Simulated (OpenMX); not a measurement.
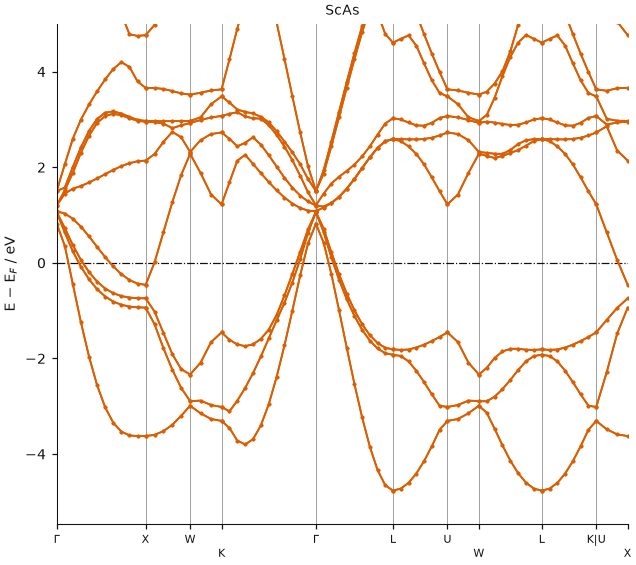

Band structure. Energies are counted from the Fermi level.

What lattice type does the k path imply?

A face-centred cubic lattice: the path Γ–X–W–K–Γ–L–U–W–L–K|U–X runs through the special points of its Brillouin zone.

System: rocksalt ScAs, space group Fm-3m (No. 225), 2 atoms in the primitive cell.

Space group Fm-3m (No. 225). a = 5.464 Å, b = 5.464 Å, c = 5.464 Å, α = 90.00°, β = 90.00°, γ = 90.00°
```tsv
atom	site	symmetry	x	y	z
As	4b	m-3m	0.5000	0.0000	0.0000
Sc	4a	m-3m	0.0000	0.0000	0.0000
```

OpenMX 3.8.5; PBE, OpenMX 2013 PBE set, As7.0-s3p2d2, Sc7.0-s3p2d2, grid cutoff 500 Ry, non-collinear spin, zero start, spin-orbit coupling, 7×7×7 k mesh, Fermi-Dirac smearing of 0.05 eV.

Does this material conduct, going by its bands?

A metal: 8 spinor bands cross the Fermi level along this path (the two partners of a degenerate pair count as two).

The basis of atomic orbitals isn't converged, which shifts gaps and empty levels. The k mesh is thin for a metal, so its Fermi level is uncertain. Bands are joined in order of energy, so crossings between the computed points show as kinks or gaps.

Cost: the PBE band structure with spin-orbit coupling behind this (2 atoms in its input) took 6.1 min of wall time on one thread of Arm Neoverse N1. The command was `openmx ScAs.dat -nt 1 > ScAs.std`. The host was shared, so the time is rough.
